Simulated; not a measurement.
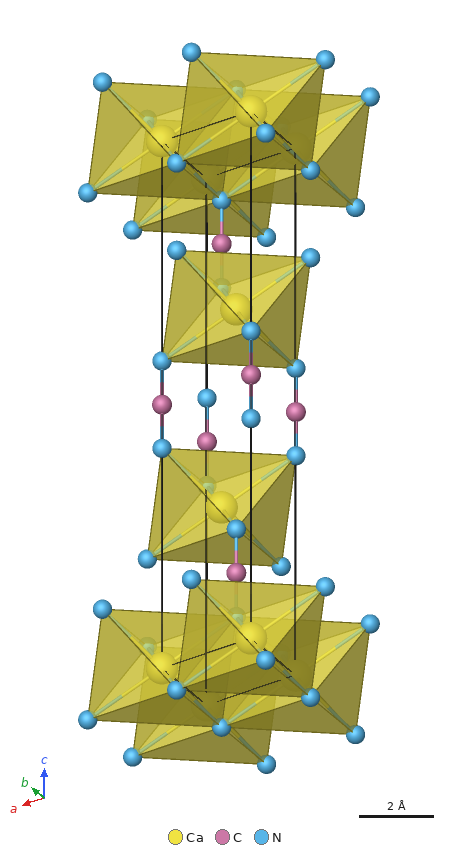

We look at a polyhedral model of the crystal from a general direction. The conventional unit cell is outlined; an atom on or near a face, edge or corner is repeated at each equivalent position. A few atoms beyond the faces are included.

Bond cut-offs: C–N up to 1.71 Å, Ca–N up to 3.11 Å (cut-off distances).

The composition is CaCN$_{2}$.

Identify the structure type.

Delafossite (3R) type.

What are the neighbours of N?

Each N has three Ca and one C in a distorted tetrahedral arrangement (about 2.5 Å to Ca, 1.2 Å to C).

How is Ca coordinated?

Each Ca has six N in a distorted octahedral arrangement at about 2.5 Å.

How do the bonded atoms link up through the crystal?

With all bonds counted the structure is a three-dimensional framework. Leaving out the bonds to Ca, what remains is separate CN2 groups.

What are the polyhedra, and do they share corners, edges or faces?

The polyhedra are CaN6 octahedra; they share edges.

The cell started as a structure as deposited in the Crystallography Open Database. The geometry comes from a coarse first relaxation with the program, DFT PBE+D3(BJ), scalar-relativistic, plane waves, PAW.

The PBE+D3(BJ) cell relaxation behind this (4 atoms in its input) took 19 s (wall time) on one thread of Arm Neoverse V2. Launch command: `dft run input.yaml --threads 1 --pin off --max-ram 2560MiB --backend cpu --events-out ev --progress --plain --runs-dir out`. The host was shared with other jobs. The program was a development build.
